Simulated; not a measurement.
System: a (110) slab cut from ZnTe (F-43m), of composition Zn4Te4Br (not the bulk's), ended by ZnTe planes, 18 atoms in the cell, the whole at its places in the relaxed adsorbed structure.

```
Zn Te Br
1.0
     8.60358    0.00000    0.00000
     0.00000    6.08365    0.00000
     0.00000    0.00000   25.99788
Zn Te Br
8 8 2
Direct
  0.25000 0.50000 0.30772
  0.75000 0.50000 0.30772
  0.50000 0.00000 0.39045
  0.00000 0.00000 0.39045
  0.75825 0.51056 0.47660
  0.24367 0.48723 0.47228
  0.97101 0.99907 0.56332
  0.53552 0.93505 0.53792
  0.50000 0.25000 0.30772
  0.00000 0.25000 0.30772
  0.75000 0.75000 0.39045
  0.25000 0.75000 0.39045
  0.99666 0.23736 0.47714
  0.50421 0.25539 0.47340
  0.24959 0.78691 0.54618
  0.75626 0.69464 0.56740
  0.20625 0.47457 0.60993
  0.99619 0.11106 0.64977
```

Computed with an electronic-structure code: DFT PBE+D3(BJ), scalar-relativistic, plane waves, PAW, no spin polarisation, 2×3×1 k mesh.

What does the potential across the slab give for the band edges against vacuum?

From the vacuum level at the right face the ionisation potential is 6.24 eV and the electron affinity 5.01 eV; at the left face they are 4.90 and 3.67 eV. The slab's gap, their difference before rounding, is 1.23 eV. The vacuum level is 1.34 eV higher at the right than at the left, so the slab carries a dipole along its normal; the ramp in the vacuum, at or near the edge of the plot, is the dipole correction that keeps each side flat. The outermost atoms are 8.9 Å apart, which leaves 17.1 Å of vacuum in a cell 26.0 Å high.

The atoms aren't at rest in this cell (largest force 1.2 eV/Å), so the relaxed material can differ. Spin-orbit coupling is left out, which matters for Te.

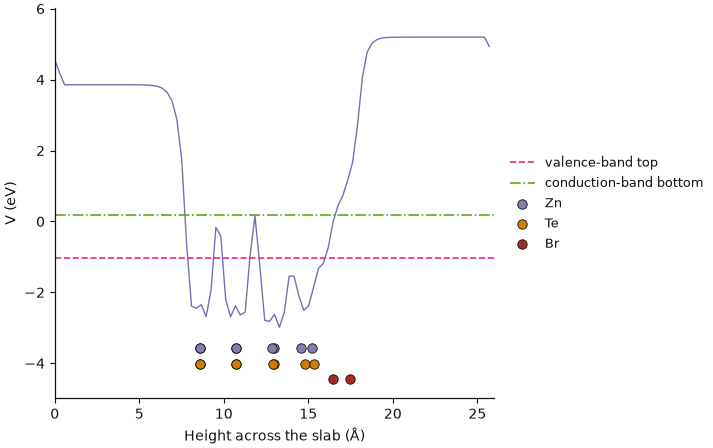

Plane-averaged electrostatic potential energy of an electron across the slab; circles at the bottom mark the heights of the atoms.

Time and hardware: the PBE+D3(BJ) single point behind this (18 atoms in its input) took 43 s on 4 threads of Arm Neoverse V1, with a peak memory of 3.1 GiB. The command was `dft run input.yaml --threads 4 --pin off --max-ram 10240MiB --backend cpu --events-out ev --progress --plain --runs-dir out`. The host was shared, and the program was a development build.
